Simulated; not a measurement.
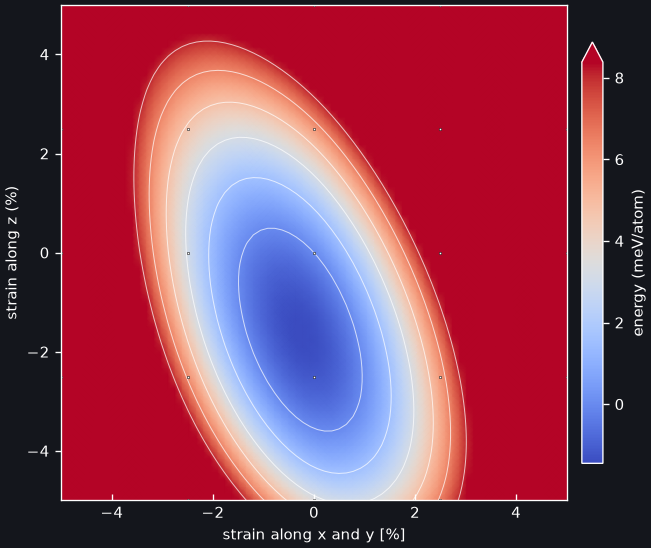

LiPb (R-3m, No. 166; 2 atoms in the cell). The cell is strained homogeneously, by one strain along x and y and another along z, with fractional coordinates fixed (x along [1 0 0], z along [0 0 1] of the conventional cell). The first coordinate is: strain along x and y; the second: strain along z. The scan uses a 5 × 5 grid. Points are written as (first, second). Energies are in meV/atom, from the unstrained cell. The reference cell is the one listed in the database, not relaxed at this level. Theory: DFT PBEsol, scalar-relativistic, plane waves, PAW. Settings: cutoff 420 eV, k-mesh 12×12×12, gaussian smearing 0.15 eV, no spin polarisation.

The picture shows a smooth colour map with a few white contour lines, dots at the grid points, one colour for all values above the top of the scale. Between grid points the surface is interpolated.

### Estimate the clamped-ion elastic constants that this map fixes.

With the cell volume of 44.4 Å³, the curvatures of the interpolated surface at its minimum give C₁₁ + C₂₂ + 2C₁₂ ≈ 168 GPa, C₃₃ ≈ 63 GPa and C₁₃ + C₂₃ ≈ 46 GPa (clamped ions, Cartesian axes of the cell). A stretch of 1 % along z with free sides (kept equal in x and y) would change the in-plane lengths by about −0.27 %.
